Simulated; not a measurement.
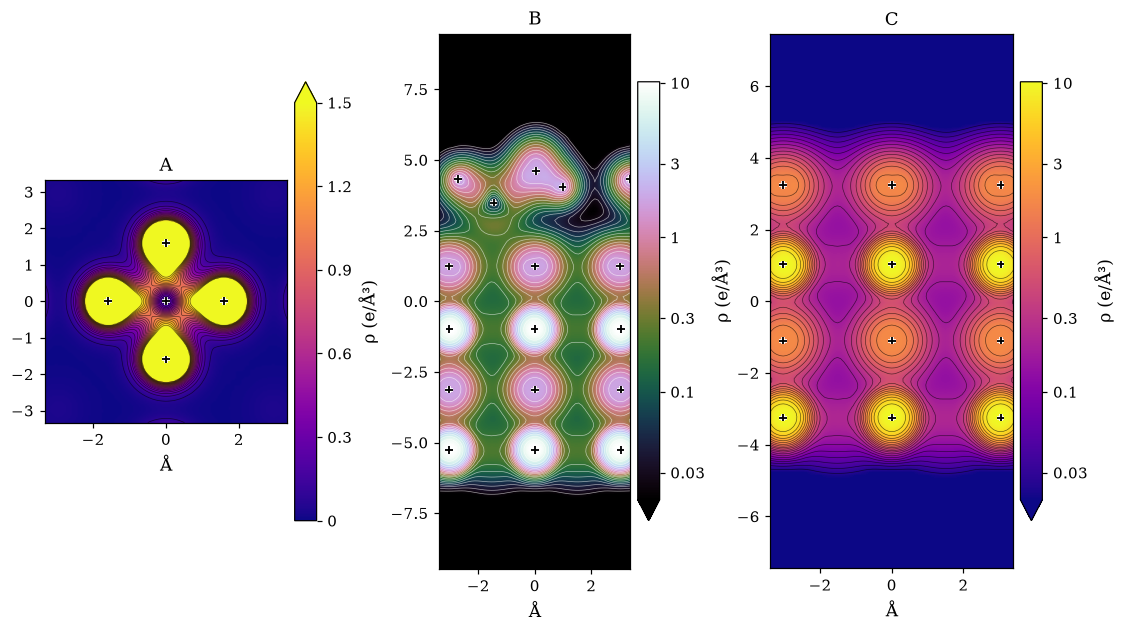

The valence electron density of 3 systems, each on a plane through atoms (crosses mark nuclei in the plane).

Computed with DFT PBE+D3(BJ), scalar-relativistic, plane waves, PAW.

System 1: TiC (slab), the (100) plane of the calculation cell, a cut from vacuum to vacuum. Relaxed with some atoms or directions held in place (force components of up to 1.5 eV/Å remain); computed without spin polarisation.

System 2: SF6, the (010) plane of the conventional cell. Space group Im-3m; a cell that goes back to a database of computed crystals (as listed there, or changed since), not necessarily the ambient phase.

System 3: Ti16SiH6C17 (slab), the (010) plane of the calculation cell, a cut from vacuum to vacuum. Relaxed with some atoms or directions held in place (force components of up to 1.5 eV/Å remain); computed without spin polarisation.

Question: Match each panel to its system.

Answer: Panel A is system 2, SF6: the plane holds S and F. S–F (1.59 Å): ρ is about 1.7 e/Å³ halfway. Panel B is system 3, Ti16SiH6C17: the plane holds Ti, C, Si and H. C–H (1.10 Å): ρ at the midpoint is about 1.9 e/Å³. Panel C is system 1, TiC: the plane holds Ti and C. Ti–C (2.12 Å): the density is about 0.55 e/Å³ at the midpoint.

Wall times: PBE+D3(BJ) cell relaxation (7 atoms), 19 s on 2 threads of Arm Neoverse V2; PBE+D3(BJ) relaxation (2 runs, 32 to 40 atoms), 76 s to 36 min each on 4 threads of Arm Neoverse V1. The times give a sense of scale, and aren't a controlled comparison. The hosts were shared, so the times are rough. The program was a development build.
